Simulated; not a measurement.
**CsCl: phonon calculation**

- system: CsCl (Pm-3m, 2 atoms in the cell)
- method: DFT, r2SCAN, plane waves, PAW, no spin polarisation

The structure derives from an entry of the Crystallography Open Database. Figures and captions count atoms from 1; the log counts them from 0 in places.

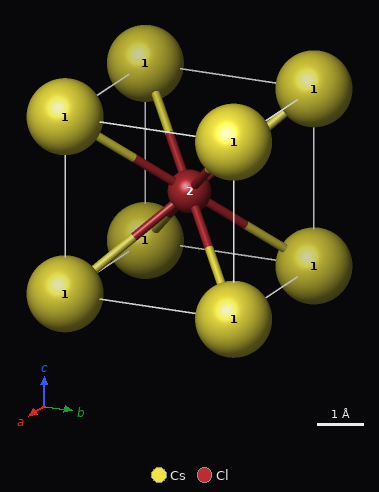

**Figure 1.** The structure as given in the input (ball-and-stick view of the cell of the calculation, seen at an oblique angle; atoms are numbered from 1 in the order of the input). Near neighbours in the crystal (not all of them lie inside the picture): Cs has 8 Cl at 3.59 Å; Cl has 8 Cs at 3.59 Å.

The input
```yaml
crystal:
  lattice:
    - [4.14017536382, 0.0, 0.0]
    - [0.0, 4.14017536382, 0.0]
    - [0.0, 0.0, 4.14017536382]
  atoms:
    - { symbol: Cs, position: [0.0, 0.0, 0.0] }
    - { symbol: Cl, position: [0.5, 0.5, 0.5] }
kpoints:
  mp_grid: { grid: [5, 5, 5], shift: [0.5, 0.5, 0.5] }
scf:
  occupations: { method: fixed }
  convergence: { dr2_threshold: 1.0e-05 }
hamiltonian:
  xc: r2scan
  pseudopotentials: { kind: paw }
phonons:
  method: dfpt
  dielectric: true
  rigid_motions: translations
```

Run on 1 thread of Intel Xeon (Sapphire Rapids), 64 GiB of memory available, shared host.

Launched with:
```bash
dft run input.yaml --threads 1 --pin off --max-ram 3072MiB --backend cpu --events-out ev --progress --plain --runs-dir out
```

What the program printed
```
Engine: dft, x86_64-unknown-linux-gnu
Pseudopotentials: kind: paw
Pseudopotential: Cs, paw, valence charge 9, recommended cutoff 500 eV (meta_gga), Cs.paw
Pseudopotential: Cl, paw, valence charge 7, recommended cutoff 500 eV (meta_gga), Cl.paw
Functional definition: r2SCAN
  parameter k0 = 0.174
  parameter k1 = 0.065
  parameter a1 = 4.9479
  exchange = r2scan_x(k0 = k0, k1 = k1, a1 = a1)
  correlation = r2scan_c
Crystal: 2 atoms, lattice volume = 70.967 Å³
Basis set: ecut = 500 eV, 1791 PW (Γ), exchange–correlation on 256×256×256 points (512 copies of the dense FFT grid, shifted against one another)
Bands: 12, of which v1, the nominal top of the filled ones, is band 8 counted from 1 (7 counted from 0)
Symmetry: 48 space group operations
k-points: 18 of 125 (irreducible under 8 space group operations, time reversal used)
Non-local potential: Cs, projectors of the file, l = 0: 3, l = 1: 2, l = 2: 2, l = 3: 2
Non-local potential: Cl, projectors of the file, l = 0: 2, l = 1: 2, l = 2: 2
PAW form: soft (Blöchl's): semilocal exchange-correlation on the pseudo side does not see the compensation charge
PAW frozen core: Cs, regenerated for the run's functional (the file was generated under x = pbe(κ = 0.804, μ = 0.2195149727645171), c = pbe(β = 0.06672455060314922))
PAW frozen core: Cl, regenerated for the run's functional (the file was generated under x = pbe(κ = 0.804, μ = 0.2195149727645171), c = pbe(β = 0.06672455060314922))
PAW one-centre angular grid: Cs, 302 points (default); XC on 160 Gauss nodes
PAW one-centre angular grid: Cl, 302 points (default); XC on 160 Gauss nodes
Initial density: superposition of atomic densities (neutral atoms: chi_scale 0, normalization atom), corrected by the library's trained network
Initial wavefunctions: pseudopotential atomic-orbital guess
Functional: x = r2scan, c = r2scan; τ floored in thin density (d = 2e-4 eV/Å³)
SCF iter   1: F=—  HF=-6773.923030 eV  |F-HF|=—  |Δ(HF+E_count)|=         —  Δρ=3.76e-3  dr2=8.75e-3  dr2_τ=1.31e-3  ethr=1.77e-3  ⟨swp⟩=6.3  Hψ=1273  notcnv=0  defer=25
preconditioner: auto → none  [insulator: Δε(μ)=6.503 eV  Ē_g=12.923 eV  n_scr=6 (ndim 8)  ℏωp=16.5 eV  f_vac=0.000  ε∞_Penn≈2.6]
SCF iter   2: F=—  HF=-6773.938662 eV  |F-HF|=—  |Δ(HF+E_count)|=   1.56e-2  Δρ=1.49e-3  dr2=9.64e-4  dr2_τ=8.47e-5  ethr=5.47e-5  ⟨swp⟩=2.2  Hψ=534  notcnv=0  defer=32
SCF iter   3: F=—  HF=-6773.938612 eV  |F-HF|=—  |Δ(HF+E_count)|=   4.96e-5  Δρ=4.24e-4  dr2=8.17e-5  dr2_τ=1.31e-5  ethr=6.03e-6  ⟨swp⟩=2.8  Hψ=418  notcnv=0  defer=32
SCF iter   4: F=—  HF=-6773.938620 eV  |F-HF|=—  |Δ(HF+E_count)|=   8.08e-6  Δρ=1.29e-4  dr2=1.03e-5  dr2_τ=1.76e-6  ethr=5.11e-7  ⟨swp⟩=2.1  Hψ=338  notcnv=0  defer=33
iter 5 did not close the SCF: its close was put off for the readings that it lacked (scf_convergence_deferred on its scf_iter line)
SCF iter   5: F=-6773.938620 eV  HF=-6773.938620 eV  |F-HF|=6.06e-8  |Δ(HF+E_count)|=   3.48e-7  Δρ=1.23e-5  dr2=1.10e-7  dr2_τ=9.49e-9  ethr=6.46e-8  ⟨swp⟩=2.1  Hψ=340  notcnv=0  defer=34
SCF iter   6: F=-6773.938620 eV  HF=-6773.938620 eV  |F-HF|=1.54e-9  |Δ(HF+E_count)|=   9.62e-8  Δρ=1.82e-6  dr2=2.04e-9  dr2_τ=1.67e-10  ethr=6.87e-10  ⟨swp⟩=11.1  Hψ=1906  notcnv=0
SCF 1 converged in 6 iterations: F = -6773.938620 eV  dr2 = 2.04e-9
  greatest PAW one-centre occupation: 0.928 electrons in one spin orbital (limit 2), on the Cl atom at site 1 (counted from 0), in its partial waves of l = 0
NSCF: frozen V_eff on 5 k-points
DFPT response loops at Γ: preconditioner auto → none (the input reference at scf.mixing.eps_inf says where Resta's filter doesn't serve); β = 0.50; Broyden in place of MSR1
── the response to a field inside a basis, on 6×6×6 k-points: an SCF that follows is theirs, and a resumed run solves both again ──
Bands: 9, of which v1, the nominal top of the filled ones, is band 8 counted from 1 (7 counted from 0)
k-points: 10 of 216
Initial density: handed on by an earlier stage of this run
Initial wavefunctions: pseudopotential atomic-orbital guess (no wavefunctions were taken with the density)
Eigensolver: Dense (10 Hₖ)
SCF iter   1: F=—  HF=-6773.935005 eV  |F-HF|=—  |Δ(HF+E_count)|=         —  Δρ=1.30e-4  dr2=1.59e-6  dr2_τ=2.82e-6  ethr=1.00e-1
preconditioner: auto → none  [insulator: Δε(μ)=6.286 eV  Ē_g=11.932 eV  n_scr=6 (ndim 8)  ℏωp=16.5 eV  f_vac=0.000  ε∞_Penn≈2.9]
SCF iter   2: F=—  HF=-6773.935011 eV  |F-HF|=—  |Δ(HF+E_count)|=   5.98e-6  Δρ=6.72e-5  dr2=4.23e-7  dr2_τ=3.19e-7  ethr=9.95e-9
SCF iter   3: F=-6773.935013 eV  HF=-6773.935013 eV  |F-HF|=2.12e-8  |Δ(HF+E_count)|=   2.05e-6  Δρ=5.73e-6  dr2=3.19e-8  dr2_τ=4.58e-9  ethr=2.65e-9
SCF 1 converged in 3 iterations: F = -6773.935013 eV  dr2 = 3.19e-8
DFPT response loops at Γ: mixed as the last ones told, above
SCF converged after 6 iterations
Free energy (F): -6773.938620 eV
Harris-Foulkes:  -6773.938620 eV  (|F-HF|=1.54e-9)
Internal energy: -6773.938620 eV  (E = F + TS)
E sigma→0 (E₀):  -6773.938620 eV
Fermi energy:    2.454071 eV
--- Per-component energies (eV) ---
  E_band       = -64.704898
  E_kinetic    = 304.130342
  E_local      = -430.192450  (includes V_loc(G=0)·N_el)
  E_nonlocal   = 57.472178
  E_hartree    = 139.644740
  E_xc         = -267.963229
  E_vxc        = -274.187128  (∫ρ·V_xc dr)
  E_paw        = -5759.793913  (= ΣΔE_a)
  E_vpaw       = -15.038466  (= ΣTr[D̂ρ^β])
  E_aug_tail   = 0.000038  (compensation charges beyond the density's cutoff)
  E_vtau       = 13.821188  (kinetic-family band-sum trace: ∫τ·v_τ [+ j·A + Jᵃ·Aᵃ] dr)
  E_ewald      = -817.149797
  E_core_change = -0.086528  (= ΣΔE_core)
  E_smearing   = -0.000000  (= −TS)
  E_closure    = -0.000000  (closes the sum)
  Σ components = -6773.938620   (vs F -6773.938620, Δ=0.00e0)
--- Band table (eV; the first three rows and the last of 18) ---
  k-point 0: bands = ["-17.3223", "-10.1748", "-3.5450", "-3.5450", "-3.4585", "2.2612", "2.4541", "2.4541", "8.8988", "8.8988", "9.1856", "12.7751"]
  k-point 1: bands = ["-17.2773", "-10.1823", "-3.8617", "-3.4628", "-3.4513", "1.8091", "2.3127", "2.3918", "9.3393", "10.0703", "10.6155", "12.1713"]
  k-point 2: bands = ["-17.2489", "-10.1890", "-4.0356", "-3.4491", "-3.4100", "1.5542", "2.2214", "2.3664", "9.7466", "10.7935", "11.1782", "11.7762"]
  k-point 17: bands = ["-17.1258", "-10.0065", "-4.0013", "-4.0013", "-4.0013", "1.4699", "1.4699", "1.4699", "11.6755", "11.6755", "11.6755", "13.6830"]
--- Phonons (Γ-DFPT): 2 representative perturbations + reference, on 18 of 125 k-points (Σ response iterations 12) ---
  k mesh reduced under 8 symmetry operations, with k and −k counted as one. Each operation leaves every solved perturbation unchanged. A smaller set is not considered because the functional reads the kinetic-energy density
  ASR residual: 1.159e-3 → 0.000e0 eV/Å²; symmetrization residual: 3.333e-7 eV/Å²
  ASR residual per site (eV/Å²): 1.16e-3 1.12e-3
  Γ frequencies (cm⁻¹): 0.00 0.00 0.00 94.66 94.66 94.66
  ε∞ (high-frequency dielectric tensor):
        2.701112     0.000000     0.000000
        0.000000     2.701112     0.000000
        0.000000     0.000000     2.701112
  ε⁰ (static dielectric tensor: ions relaxed, cell fixed):
        7.418690     0.000000     0.000000
        0.000000     7.418690     0.000000
        0.000000     0.000000     7.418690
  ε⁰ − ε∞ (ionic part):
        4.717578     0.000000     0.000000
        0.000000     4.717578     0.000000
        0.000000     0.000000     4.717578
  softest optical mode at Γ: 94.66 cm⁻¹; the repairs (sum rule, projections) moved no ω² at Γ by more than (2.93 cm⁻¹)²
  Born effective charges Z* (e; rows j = field, columns β = displacement):
    site 0:
         1.30622    0.00000    0.00000
        -0.00000    1.30622    0.00000
         0.00000    0.00000    1.30622
    site 1:
        -1.30622   -0.00000    0.00000
         0.00000   -1.30622    0.00000
         0.00000    0.00000   -1.30622
  Z* charge neutrality: 2.792e-4 e pre-enforcement
  solved inside a basis spanned on kpoints, on 6×6×6 k-points, its susceptibility summed on 10×10×10: ε∞ is read to err by 5.9e-3, Z* by 1.9e-2 e (field_mesh: kpoints solves on kpoints); Z* is corrected for what the basis lacks
  optical modes at Γ without the LO–TO term, one row a degenerate level:
      ω (cm⁻¹)  modes    IR ((D/Å)²/amu)
         94.66      3             4.2197
  optical modes at Γ + LO–TO along q̂ = [1.0000, 0.0000, 0.0000]:
      ω (cm⁻¹)  modes    IR ((D/Å)²/amu)
         94.66      2             2.8131
        156.88      1             1.4066
  optical modes at Γ + LO–TO along q̂ = [0.0000, 1.0000, 0.0000]:
      ω (cm⁻¹)  modes    IR ((D/Å)²/amu)
         94.66      2             2.8131
        156.88      1             1.4066
  optical modes at Γ + LO–TO along q̂ = [0.0000, 0.0000, 1.0000]:
      ω (cm⁻¹)  modes    IR ((D/Å)²/amu)
         94.66      2             2.8131
        156.88      1             1.4066
```

Results in brief

- outcome: converged
- space group (tolerance 0.01 Å): Pm-3m (221)
- electrons treated: 16
- free energy: −6773.9386 eV
- Fermi energy: 2.454 eV
- gap on the k-point mesh: 6.44 eV
- wall time: 3.3 min
- peak memory: 3 GiB

Remarks

Settings chosen away from the usual ones: kpoints.mp_grid.grid = [5, 5, 5], scf.convergence.dr2_threshold = 1e-05, kpoints.mp_grid.shift = [0.5, 0.5, 0.5]. These settings are looser than, or depart from, a standard set-up, so the numbers are not reference values for this system.
